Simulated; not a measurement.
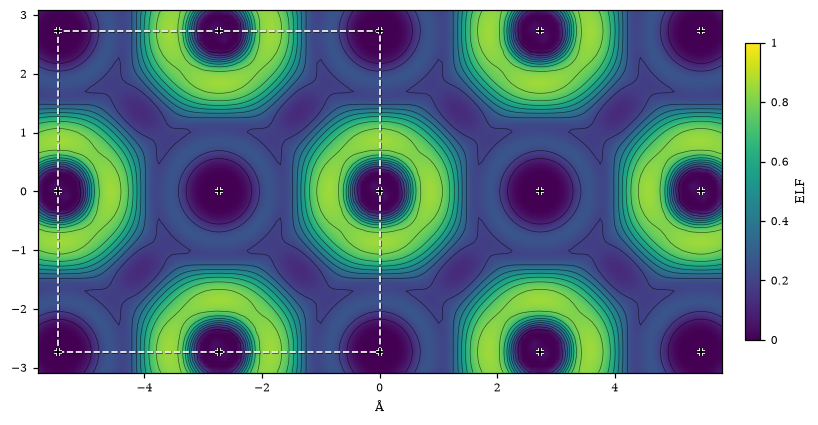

The electron localisation function on a plane through atoms (crosses mark nuclei in the plane).

These are results of DFT PBE+D3(BJ), scalar-relativistic, plane waves, PAW, not measurements.

Candidates:
A. In₁₂P₁₂HF (slab), a = 7.73 Å, b = 7.73 Å, c = 23.47 Å, α = 90.00°, β = 90.00°, γ = 90.00°. 
B. InP, a = 5.47 Å, b = 5.47 Å, c = 5.47 Å, α = 90.00°, β = 90.00°, γ = 90.00°. Space group Fm-3m.

> Which system is this?

Candidate B: InP on the (010) plane of the conventional cell, which holds In and P. In–P (2.73 Å): the ELF peaks at about 0.85 in the valence shell of P, 0.9 Å from its nucleus, and drops to about 0.20 between the two atoms.

Timing: of two timed runs behind this, the shorter took 4.3 s of wall time and the longer 7.3 min, on 4 threads of Arm Neoverse V1 or Intel Xeon Platinum 8375C (Ice Lake). Shared hosts; development build.
